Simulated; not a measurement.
## Electronic structure of MgO in real space

```
CELL_PARAMETERS angstrom
-3.28053 0.00000 0.00000
0.00000 0.00000 10.51390
1.64026 2.84102 0.00000
ATOMIC_POSITIONS crystal
Mg 0.36168 0.96949 0.58923
Mg 0.98024 0.22082 0.05399
Mg 0.01976 0.72082 0.94601
Mg 0.63832 0.46949 0.41077
O 0.35471 0.78004 0.60826
O 0.97407 0.52964 0.07084
O 0.02593 0.02964 0.92916
O 0.64529 0.28004 0.39174
```

Space group P2₁; a cell that goes back to a database of computed crystals (as listed there, or changed since), not necessarily the ambient phase; not relaxed (largest force 0.3 eV/Å); PAW files of the earlier set (soft_1).

Computed with DFT PBE, scalar-relativistic, plane waves, PAW.

The density is the valence pseudo-density of a PAW calculation; it isn't the true density close to the nuclei.

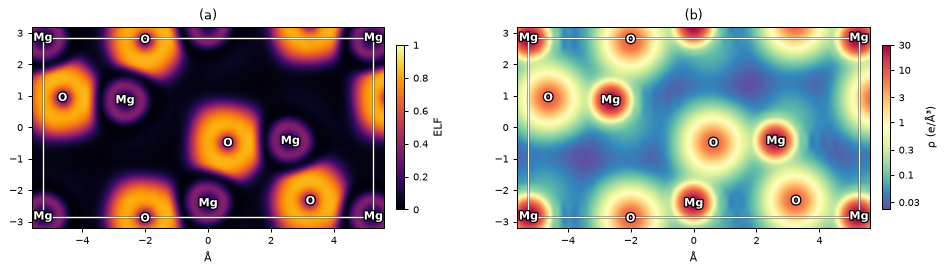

Figure 1. (a) ELF; (b) valence pseudo-density on the (101) plane of the conventional cell.

Question: Interpret the plot.

Answer:
- The section cuts through Mg and O sites.
- Mg–O (1.99 Å): ρ is about 0.45 e/Å³ halfway; the ELF peaks at about 0.85 in the valence shell of O, 0.7 Å from its nucleus, and is about 0.40 at the midpoint (a closed-shell, largely ionic contact).
- Mg–O (2.02 Å): ρ at the midpoint is about 0.4 e/Å³; the ELF peaks at about 0.85 in the valence shell of O, 0.6 Å from its nucleus, and is about 0.35 at the midpoint (a closed-shell, largely ionic contact).
- Mg–O (2.07 Å): ρ at the midpoint is about 0.37 e/Å³; the ELF peaks at about 0.85 in the valence shell of O, 0.7 Å from its nucleus, and is about 0.40 at the midpoint (a largely ionic contact).
- Between the atoms the lowest density in this plane is 0.02 e/Å³.

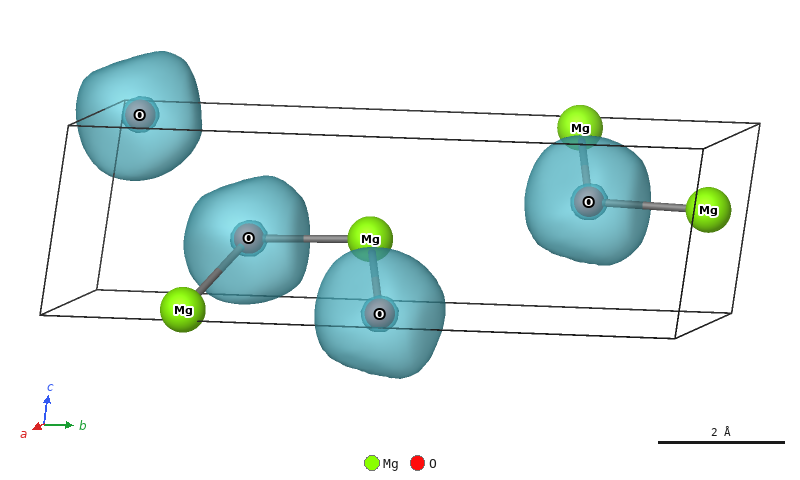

Figure 2. Isosurface of the electron localisation function at 0.6 (cyan), seen slightly off an axis. Core shells and regions of very low density are left out. Sticks mark near contacts.

Question: Identify the bonds, lone pairs and shells in this picture.

Answer: The ELF exceeds this value in four regions wrapped around O (the valence shell of each), counted in one cell of 8 atoms. Any copies at cell faces, edges or corners count once.


Mg–O (1.98 Å): the ELF peaks at about 0.85 in the valence shell of O, 0.7 Å from its nucleus, and is about 0.40 at the midpoint; an ionic contact with no shared pair.

Question: Metal or insulator at this level of theory?

Answer: It is gapped, with a Kohn–Sham gap of 3.3 eV on the k-point mesh (the band edges may lie off the mesh, which would make the gap smaller).

Run time: the PBE single point behind this (8 atoms in its input) took 46 s of wall time on 2 threads of Arm Neoverse N1, with a peak memory of 0.55 GiB. Launch command: `dft run input.yaml --threads 2 --pin off --max-ram 4096MiB --backend cpu --events-out ev --progress --plain --runs-dir out`. The host was shared with other jobs. The program was a development build.
